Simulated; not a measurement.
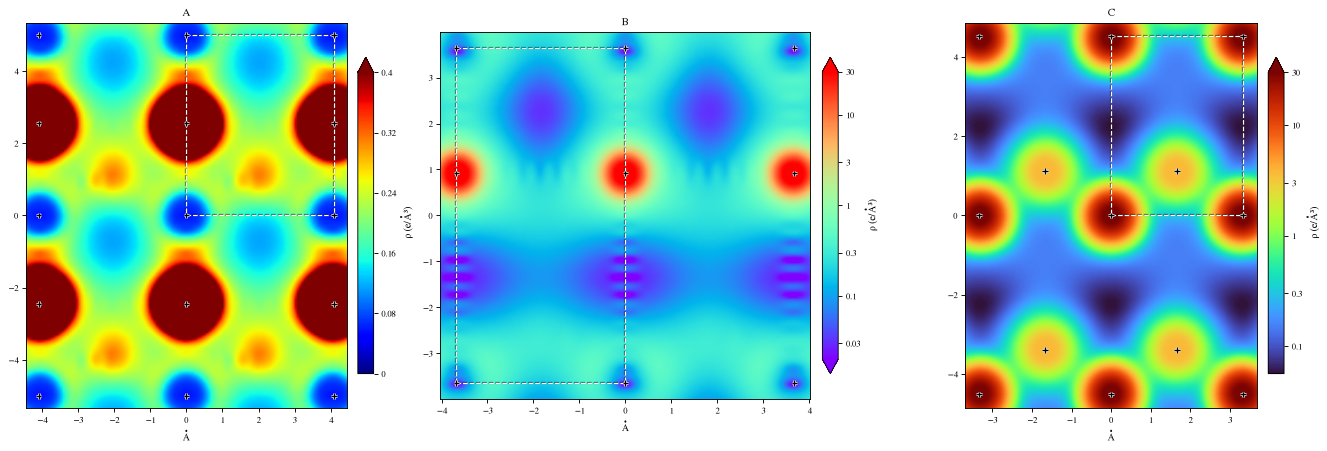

The valence pseudo-density of 3 systems, each on a plane through atoms (crosses mark nuclei in the plane).

The calculation used DFT PBEsol, scalar-relativistic, plane waves, PAW.

System 1: SiGe, the (010) plane of the conventional cell. Space group P6₃mc; a cell that goes back to a database of computed crystals (as listed there, or changed since), not necessarily the ambient phase; not relaxed (largest force 1.0 eV/Å); computed pressure about 3 GPa in this cell.

```
CELL_PARAMETERS angstrom
3.67423 0.00000 0.00000
-1.83711 3.18198 0.00000
0.00000 0.00000 7.28450
ATOMIC_POSITIONS crystal
Si 0.66667 0.33333 0.87461
Si 0.33333 0.66667 0.37461
Ge 0.66667 0.33333 0.50039
Ge 0.33333 0.66667 0.00039
```

System 2: Al₃Cu₂, the (100) plane of the conventional cell. Space group P-3m1; a cell that goes back to a database of computed crystals (as listed there, or changed since), not necessarily the ambient phase; computed without spin polarisation.

```
CELL_PARAMETERS angstrom
4.09195 0.00000 0.00000
-2.04598 3.54373 0.00000
0.00000 0.00000 4.99278
ATOMIC_POSITIONS crystal
Al 0.00000 0.00000 0.00000
Al 0.33333 0.66667 0.34993
Al 0.66667 0.33333 0.65007
Cu 0.33333 0.66667 0.83951
Cu 0.66667 0.33333 0.16049
```

System 3: HfN, the (010) plane of the conventional cell. Space group I-4m2; a structure from a database of computed crystals, not necessarily the ambient phase; changed on purpose from its base cell (strain -0.040 along x and y, -0.080 along z, atoms carried along); computed pressure about 37 GPa in this cell; computed without spin polarisation.

```
Hf N
1.0
     2.35663   -2.35663    0.00000
     2.35663    2.35663    0.00000
     0.00000    0.00000    4.51687
Hf N
2 2
Direct
  0.00000 0.00000 0.00000
  0.50000 0.50000 0.50000
  0.50000 0.00000 0.25000
  0.00000 0.50000 0.75000
```

Q: Which map belongs to which system?

A: Panel A is system 2, Al₃Cu₂: the plane holds Al and Cu. Al–Cu (2.44 Å): the density is about 0.33 e/Å³ at the midpoint. Panel B is system 1, SiGe: the plane holds Si and Ge. Panel C is system 3, HfN: the plane holds Hf and N. Hf–N (2.01 Å): the density is about 0.99 e/Å³ at the midpoint.

Time and hardware: 3 timed runs behind this (PBEsol single point; inputs of 2 to 5 atoms) needed 14 to 23 s of wall time each, on one thread of Intel Xeon at 2.7 GHz. Launch command: `dft run input.yaml --threads 1 --pin off --max-ram 2560MiB --backend cpu --events-out ev --progress --plain --runs-dir out`. The hosts were shared with other jobs. The program was a development build.
